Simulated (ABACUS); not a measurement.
# Energy of NbRu along an even scaling of the cell

System: NbRu (2 atoms in the cell).
Method: Kohn-Sham DFT of a periodic cell, PBE, PseudoDojo NC SR 0.4.1 PBE standard, no spin polarisation (ABACUS 3.10.1).

The 7 runs differ only in the geometry, by an even scaling of the cell at fixed fractional positions. The structure derives from an entry of the Crystallography Open Database.

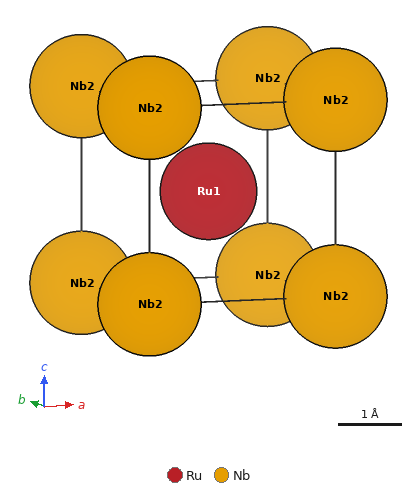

Figure 1. The structure of run 4 (spheres-only view of the cell of the calculation, seen slightly off an axis; atoms are numbered from 1 in the order of the input).

**Input file of run 4**
```
INPUT_PARAMETERS
suffix              NbRu
calculation         scf
basis_type          lcao
pseudo_dir          ./
orbital_dir         ./
symmetry            1
dft_functional      pbe
ecutwfc             100
pseudo_rcut         10
nspin               1
nbands              19
ks_solver           genelpa
smearing_method     fd
smearing_sigma      0.00367493
scf_thr             1e-07
scf_nmax            100
mixing_type         broyden
mixing_beta         0.7
cal_force           1
cal_stress          1
out_mul             1
```

**File STRU of run 4**
```
ATOMIC_SPECIES
Ru 101.0700 Ru.upf
Nb 92.9064 Nb.upf

NUMERICAL_ORBITAL
Ru_confined-atom_7au_3s2p2d1f.orb
Nb_confined-atom_7au_3s2p2d1f.orb

LATTICE_CONSTANT
1.8897261246

LATTICE_VECTORS
3.1840000000 0.0000000000 0.0000000000
0.0000000000 3.1840000000 0.0000000000
0.0000000000 0.0000000000 3.1840000000

ATOMIC_POSITIONS
Direct

Ru
0.0
1
0.5000000000 0.5000000000 0.5000000000 1 1 1

Nb
0.0
1
0.0000000000 0.0000000000 0.0000000000 1 1 1
```

**File KPT of run 4**
```
K_POINTS
0
Gamma
8 8 8 0 0 0
```

Command:
```bash
OMP_NUM_THREADS=1 mpirun -np 4 abacus > log
```

Run 3 differs from it as follows:
```diff
-3.1840000000 0.0000000000 0.0000000000
-0.0000000000 3.1840000000 0.0000000000
-0.0000000000 0.0000000000 3.1840000000
+3.1626302286 0.0000000000 0.0000000000
+0.0000000000 3.1626302286 0.0000000000
+0.0000000000 0.0000000000 3.1626302286
```

**Results, with one run withheld**

```tsv
run	volume per atom (Å³)	free energy per atom, from the lowest run given (meV)	pressure (GPa)
1	15.171	38.30	14.76
2	15.494	14.66	8.84
3	15.817	?	?
4	16.139	0.00	−1.15
5	16.462	6.66	−5.45
6	16.785	21.75	−9.37
7	17.108	44.13	−12.74
```

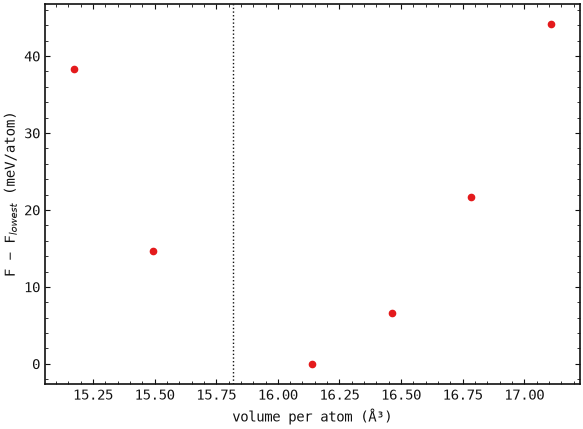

Figure 2. Free energy per atom of the runs given; the dotted line marks run 3.

Estimate the energy of run 3 from the others.

A cubic polynomial in V^(−2/3) (the Birch–Murnaghan form), fitted to the 6 runs given, misses them by at most 0.06 meV per atom. With x = V^(−2/3) − 0.15639 Å⁻², it reads F = 0.2114 − 1545.2 x + 1.0517e+06 x² + 4.1842e+05 x³ (meV per atom). At run 3 it gives 2.27 meV per atom, and the run itself gives 2.33. The slope of the fit gives a pressure −dF/dV of 3.56 GPa there, and the run prints 3.52 GPa. The fit has its minimum at 16.056 Å³ per atom, where V d²F/dV² gives 231 GPa: the bulk modulus at this level, since symmetry fixes the shape and the positions.

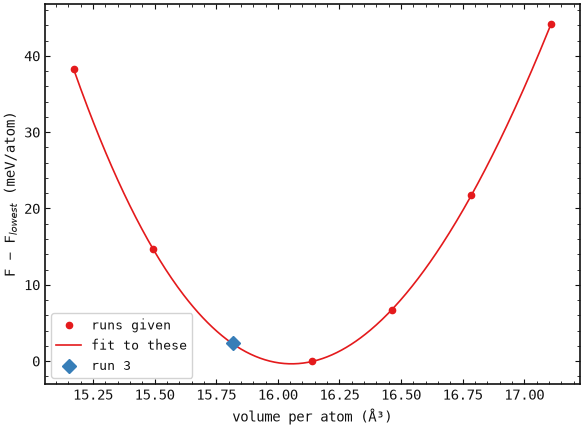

Figure 3. The fit and the withheld run.

**Some lines of the output (run 3)**
```
[...]
 E_Fermi        1.5575797490         21.1919596753
 E_Fermi        1.5349315686         20.8838153733
 E_Fermi        1.5620085167         21.2522161510
 E_Fermi        1.5589105843         21.2100666194
 E_Fermi        1.5592941683         21.2152855468
 E_Fermi        1.5591860426         21.2138144218
 E_Fermi        1.5592059401         21.2140851407
 E_Fermi        1.5592054115         21.2140779484
 E_KS(sigma->0) -326.7456074871      -4445.6020582956
 E_Fermi        1.5592060256         21.2140863038
 final etot is -4445.6176945 eV
 EFERMI = 21.214086304 eV
 TOTAL-PRESSURE: 35.162786 KBAR
 !FINAL_ETOT_IS -4445.6176945048910056 eV
```

Notes: Points of doubt noted for this run: home made orbitals.

Wall time of the runs with 2 atoms in the input: PBE single point, 4 s; PBE equation of state (6 runs), 3.9 to 4.2 s each. They ran on 4 MPI ranks of Intel Xeon 6975P-C (Granite Rapids). This isn't a like-for-like benchmark. The hosts were shared with other jobs.
